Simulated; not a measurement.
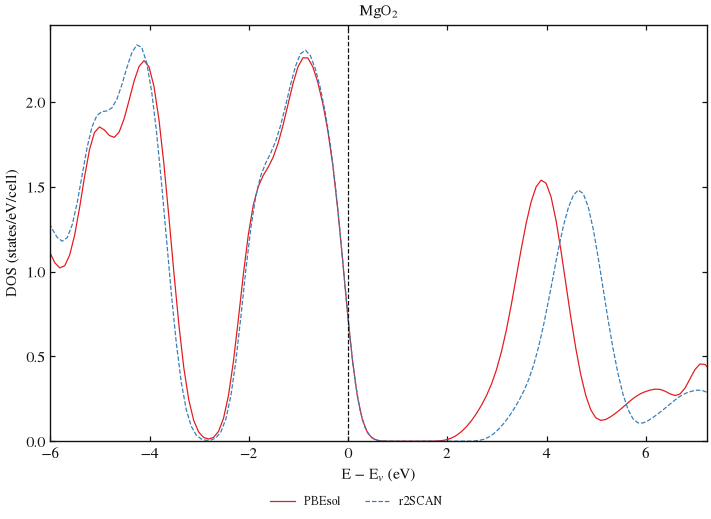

Total densities of states of MgO$_{2}$, space group R-3m, 3 atoms in the primitive cell (a = 3.210 Å, c = 10.482 Å (hexagonal axes)), by two methods on the same cell. The DOS curves are built from the levels of the k mesh with Gaussians 0.55 eV wide, which also blur the band edges; ripples of that width can come from the mesh. Each is counted from its own valence-band top.

Question: How do the methods compare?

Answer: PBEsol gives a gap of 2.24 eV and r2SCAN gives a gap of 2.94 eV.

Settings. PBEsol: all-electron LAPW, no spin polarisation, no spin-orbit coupling, 10×10×10 k mesh, Fermi-Dirac smearing of 0.05 eV. r2SCAN: all-electron LAPW, no spin polarisation, no spin-orbit coupling, 10×10×10 k mesh, Fermi-Dirac smearing of 0.05 eV.

Gaps are the smallest over all k points computed. The cell is at −5 GPa in r2SCAN and −5 GPa in PBEsol. LDA, GGA and most meta-GGA functionals understate gaps. The cell comes from a database of computed structures, and whether it is the stable form of this composition wasn't checked.

Wall-clock times with 3 atoms in the input: PBEsol band structure, 15 s; r2SCAN band structure, 16 s. They ran on 2 threads of Arm Neoverse V2. This isn't a like-for-like benchmark. The hosts were shared, so the times are rough. The program was a development build.
